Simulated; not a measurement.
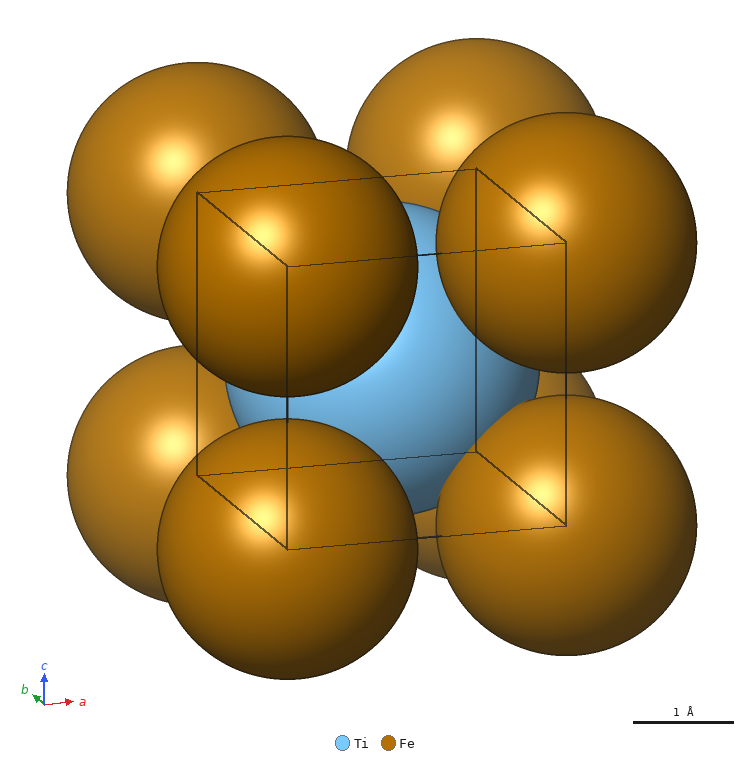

Space-filling drawing of the structure, looking slightly off an axis. The conventional unit cell is outlined; an atom on or near a face, edge or corner is repeated at each equivalent position.

TiFe, caesium chloride (CsCl, B2) type, space group Pm-3m (No. 221), a = 2.954 Å, b = 2.954 Å, c = 2.954 Å, α = 90.00°, β = 90.00°, γ = 90.00°. It goes back to a structure as deposited in the Crystallography Open Database. Earlier steps of the study, as a rule a relaxation of our own, may have changed the cell and positions, so they can lie some per cent off the listed ones. It went into a calculation with the program.

This one geometry was computed with an electronic-structure code (DFT, plane waves, PAW) at five levels of theory: PBE, LDA, PBEsol, PBE with spin-orbit coupling and r2SCAN.

### Which level gives the highest pressure at this volume, and what does that say about its equilibrium volume?

Highest: PBE (0.0 GPa) and PBE with spin-orbit coupling (0.0 GPa), which points to the largest equilibrium volume. Lowest, with the smallest volume: LDA (-13.8 GPa). Levels within 0.5 GPa of each other can't be told apart.

### How does the band gap change with the level of theory?

All levels give a metal.

### Collect the results in a table.

| level | cutoff (eV) | k-mesh of the run's cell | gap (eV) | pressure (GPa) | absolute moment (μB/atom) |
| --- | --- | --- | --- | --- | --- |
| PBE | 420 | 12×12×12 | metal | 0.0 | 0.00 |
| LDA | 420 | 12×12×12 | metal | -13.8 | 0.00 |
| PBEsol | 420 | 12×12×12 | metal | -7.5 | 0.00 |
| PBE with spin-orbit coupling | 420 | 12×12×12 | metal | 0.0 | 0.00 |
| r2SCAN | 500 | 12×12×12 | metal | -3.4 | 0.00 |

Gaps are taken on the k-mesh or band path of each run.

Run times: 5 timed runs behind this (inputs of 2 atoms) took 1.5 to 85 s of wall time each (median 7.5 s), on 4 threads of Arm Neoverse V2. For example: LDA single point, 1.5 s; PBEsol single point, 1.7 s; PBE single point with spin-orbit coupling, 37 s; r2SCAN single point, 85 s. Launch command: `dft run input.yaml --threads 4 --pin off --max-ram 7168MiB --backend cpu --events-out ev --progress --plain --runs-dir out`. Each time covers all that its run computed. The hosts were shared, so the times are rough. The program was a development build.
